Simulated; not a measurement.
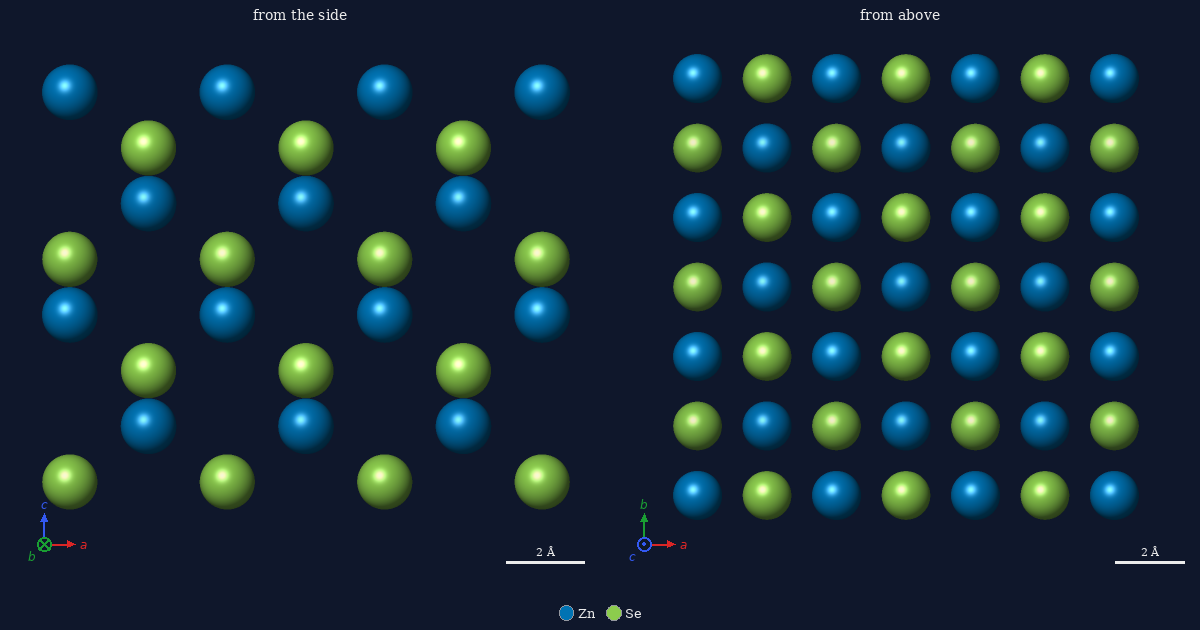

A spheres-only picture of a periodic slab, seen from the side and from above. The surface normal points up in side views; the vacuum is left out. 3×3 cells are drawn in the plane, with atoms at the edges repeated.

The cell holds 4 Zn, 4 Se.

### Name the terminations.

The top face ends in Zn, the bottom face in Se. The faces differ, so the slab can carry a dipole.

### Give the thickness from the bottom atom to the top atom.

About 10 Å from the lowest to the highest atom.

### Go down through the slab and list the planes.

Eight planes: Zn / Se / Zn / Se / Zn / Se / Zn / Se.

The model was built from a structure as deposited in the Crystallography Open Database. The crystal was then opened or pressed together across a cut. It was the input of a calculation with the program.

Time and hardware: the PBE single point behind this (8 atoms in its input) took 19 s on 2 threads of Intel Xeon 6975P-C (Granite Rapids), with a peak memory of 0.83 GiB. The host was shared, and the program was a development build.
